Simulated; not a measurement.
The structure in question:

```
CELL_PARAMETERS angstrom
3.45246 0.00000 0.00000
-1.72623 2.98992 0.00000
0.00000 0.00000 5.83728
ATOMIC_POSITIONS crystal
Si 0.33333 0.66667 0.06642
Si 0.66667 0.33333 0.56642
Si 0.33333 0.66667 0.43358
Si 0.66667 0.33333 0.93358
```

### What would you see if this were drawn?

The element is silicon. Space group P6_3/mmc (No. 194), lattice primitive hexagonal. It belongs to the family called hexagonal diamond (lonsdaleite type). The cell holds four atoms. Around each Si lie four Si in a tetrahedral arrangement at 2.14 Å. The bonds build a three-dimensional framework.

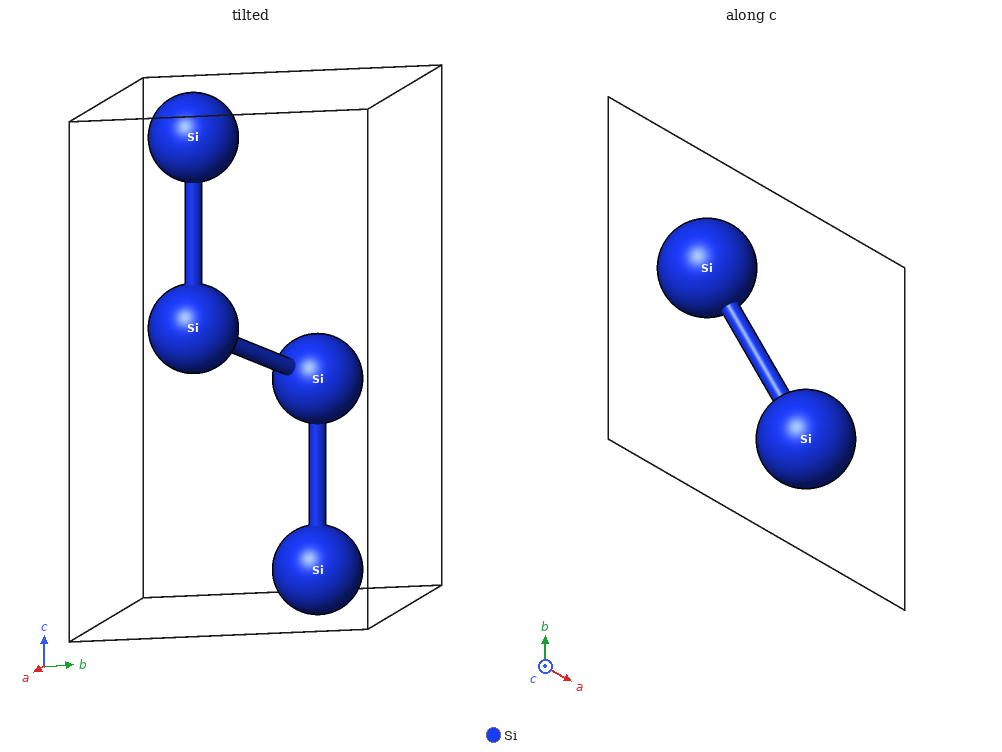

Structure drawing (ball-and-stick), viewed slightly off an axis and along the c axis. Thin lines show the conventional unit cell, with boundary atoms drawn in all their periodic places.

Origin of the cell: a structure listed in the Materials Project. It was relaxed with DFT PBE, scalar-relativistic, plane waves, PAW under a constraint or pressure on the cell, so some stress remains.

At this level of theory the cell isn't at rest (compressed, at 50 GPa), so its distances can differ from those at equilibrium, the more so the softer the solid.

The run behind this (4 atoms in its input) needed 13 s of wall time on one thread of AMD EPYC 9R14 (Zen 4), with a peak memory of 0.43 GiB. Launch command: `dft run input.yaml --threads 1 --pin off --max-ram 2560MiB --backend cpu --events-out ev --progress --plain --runs-dir out`. The host was shared with other jobs. The program was a development build.
